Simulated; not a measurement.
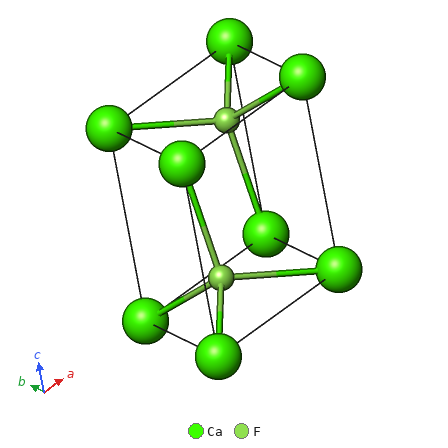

System: CaF₂, space group Fm-3m (No. 225). The picture shows the cell.

Structure:
```yaml
crystal:
  lattice:
    - [0.00000, 2.71945, 2.71945]
    - [2.71945, 0.00000, 2.71945]
    - [2.71945, 2.71945, 0.00000]
  atoms:
    - { symbol: Ca, position: [0.00000, 0.00000, 0.00000] }
    - { symbol: F, position: [0.25000, 0.25000, 0.25000] }
    - { symbol: F, position: [0.75000, 0.75000, 0.75000] }
```

Calculation: all atoms of one element of a crystal moved along a line, all else fixed, by plane-wave density functional theory with PAW datasets, free energies less that of the undisturbed cell; scalar-relativistic. Level: r2SCAN, no spin polarisation.

- wave cutoff: 500 eV
- k mesh: 8×8×8
- occupations: Gaussian
- smearing width: 0.05 eV
- k shift: (0, 0, 0) (mesh steps)
- start: relaxed
- moved element: Ca
- direction: (0.5774, −0.5774, −0.5774) (Cartesian unit vector)

The points at displacement −0.15, −0.05, 0.1 and 0.2 follow from computed ones by symmetry.

Predict the energy change and force along the direction (sum over moved atoms) against displacement. The displacement takes the values −0.200, −0.150, −0.100, −0.050, 0.000, 0.025, 0.050, 0.075, 0.100, 0.125, 0.150, 0.175, 0.200 Å.

The energy rises on both sides of the starting structure, which is therefore the lowest of these points. The energy change is 0.1063 eV/cell at displacement −0.200 Å and 0.1063 eV/cell at 0.200 Å; the lowest computed point is at displacement 0.000 Å (0.0000 eV/cell), in a single well. The force along the direction (sum over moved atoms) falls from 1.14 eV/Å at displacement −0.200 Å to −1.14 eV/Å at 0.200 Å, and changes sign near 0.000 Å. The harmonic force constant k (E = k x²/2 near the start) is 4.94 eV/Å².

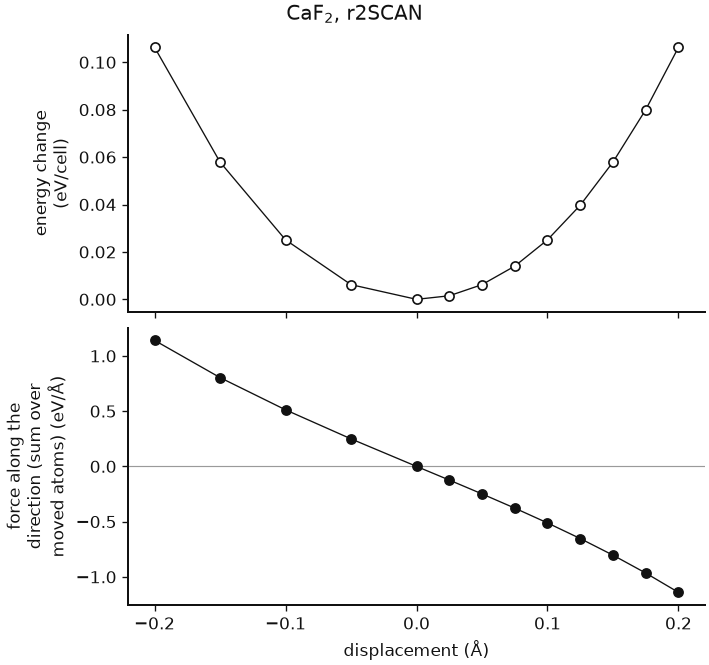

Timing: 9 of the runs behind this (r2SCAN single point; inputs of 3 atoms) needed 2.6 to 9.7 s of wall time each (median 7.5 s), on one thread of Arm Neoverse V2. Launch command: `dft run input.yaml --threads 1 --pin off --max-ram 2560MiB --backend cpu --events-out ev --progress --plain --runs-dir out`. The hosts were shared with other jobs. The program was a development build.
